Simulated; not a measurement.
System: InSb, space group P4/mmm (No. 123).

The given structure:
```
CELL_PARAMETERS angstrom
3.07666 0.00000 0.00000
0.00000 3.07666 0.00000
0.00000 0.00000 6.21547
ATOMIC_POSITIONS crystal
In 0.00000 0.00000 0.00000
Sb 0.00000 0.00000 0.50000
```

Computed with an electronic-structure code: deformation of a crystal at fixed volume, lengths along the axis scaled against those across it, fractional coordinates fixed, by plane-wave density functional theory with PAW datasets, free energies less that of the undisturbed cell, pressure positive in compression; scalar-relativistic. Level: PBE, no spin polarisation.

- wave cutoff: 420 eV
- k mesh: 18×18×10
- occupations: Gaussian
- smearing width: 0.15 eV
- k shift: (0, 0, 0) (mesh steps)
- start: as given
- path: tetragonal
- axis direction: (0, 0, 1) (Cartesian unit vector)

Describe the result: the energy change and pressure against relative axial ratio. The relative axial ratio takes the values 0.80, 0.85, 0.92, 0.96, 1.00, 1.05, 1.10, 1.20, 1.30.

The energy change is 323 meV/atom at relative axial ratio 0.80 and 336 meV/atom at 1.30; the lowest computed point is at relative axial ratio 1.00 (0 meV/atom), in a single well. The pressure goes from 5.766 GPa at relative axial ratio 0.80 to 7.690 GPa at 1.30, not monotonically, with a low of 0.456 GPa at 0.96.

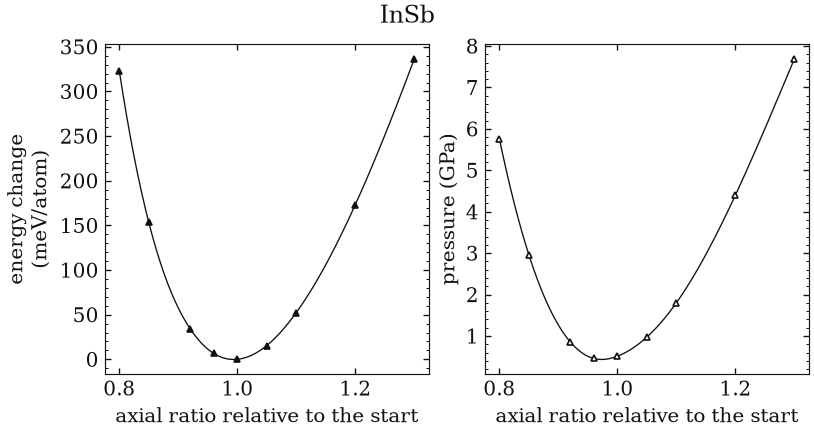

Caveats: reference crystal is not relaxed; the atomic fractions, and in a volume scan the shape, are frozen while scaling, which makes layered, chain and framework solids too stiff.

Time and hardware: 9 of the runs behind this (PBE single point; inputs of 2 atoms) took 34 to 50 s of wall time each (median 38 s), on one thread of AMD EPYC (Zen 3). Launch command: `dft run input.yaml --threads 1 --pin off --max-ram 2560MiB --backend cpu --events-out ev --progress --plain --runs-dir out`. The hosts were shared with other jobs. The program was a development build.
